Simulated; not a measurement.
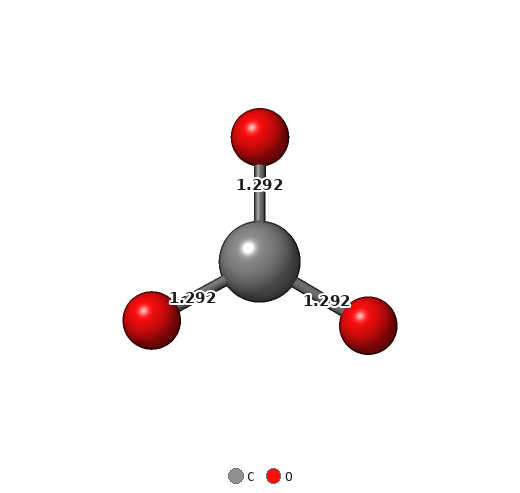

The surroundings of site C1 (at 0.333, 0.667, 0.135) in BaCO₃ (R3m), with bond lengths in Å.

Origin of the cell: coordinates from a relaxation with DFT, PBEsol, plane waves, PAW.

```yaml
crystal:
  lattice:
    - [5.30114, 0.00000, 0.00000]
    - [-2.65057, 4.59092, 0.00000]
    - [0.00000, 0.00000, 9.06966]
  atoms:
    - { symbol: Ba, position: [0.33333, 0.66667, 0.69123] }
    - { symbol: C, position: [0.33333, 0.66667, 0.13468] }
    - { symbol: O, position: [0.05190, 0.52595, 0.13181] }
    - { symbol: O, position: [0.47405, 0.52595, 0.13181] }
    - { symbol: O, position: [0.47405, 0.94810, 0.13181] }
    - { symbol: Ba, position: [0.00000, 0.00000, 0.02457] }
    - { symbol: C, position: [0.00000, 0.00000, 0.46802] }
    - { symbol: O, position: [0.71857, 0.85929, 0.46514] }
    - { symbol: O, position: [0.14071, 0.85929, 0.46514] }
    - { symbol: O, position: [0.14071, 0.28143, 0.46514] }
    - { symbol: Ba, position: [0.66667, 0.33333, 0.35790] }
    - { symbol: C, position: [0.66667, 0.33333, 0.80135] }
    - { symbol: O, position: [0.38524, 0.19262, 0.79847] }
    - { symbol: O, position: [0.80738, 0.19262, 0.79847] }
    - { symbol: O, position: [0.80738, 0.61476, 0.79847] }
```

Bond valence s = exp((R0 − d)/b), R0 fitted to published crystal structures with b = 0.37 Å; R0 in Å: C4+–O 1.387.

Calculate the bond-valence sum of C1 from the bonds drawn.

3 × 1.293 = 3.88 v.u., against a formal valence of 4: underbonded (bonds long for this ion) by 0.12.

Further R0 (Å): Ba2+–O 2.279.

And over the whole structure?

```
site              x, y, z  formal valence  bond-valence sum  difference
 Ba1  0.333, 0.667, 0.691              +2              2.33        0.33
  C1  0.333, 0.667, 0.135              +4              3.89       -0.11
  O1  0.052, 0.526, 0.132              −2              2.07        0.07
```

These sums include all anions within 5 Å. The global instability index (root mean square of the differences over all atoms) is 0.17 v.u.: moderate strain, common in real structures.

Timing: the PBEsol relaxation behind this (5 atoms in its input) took 16 s on 4 threads of Arm Neoverse V1, with a peak memory of 0.43 GiB. Command: `dft run input.yaml --threads 4 --pin off --max-ram 5529MiB --backend cpu --events-out ev --progress --plain --runs-dir out`. The host was shared, so the time is rough. The program was a development build.
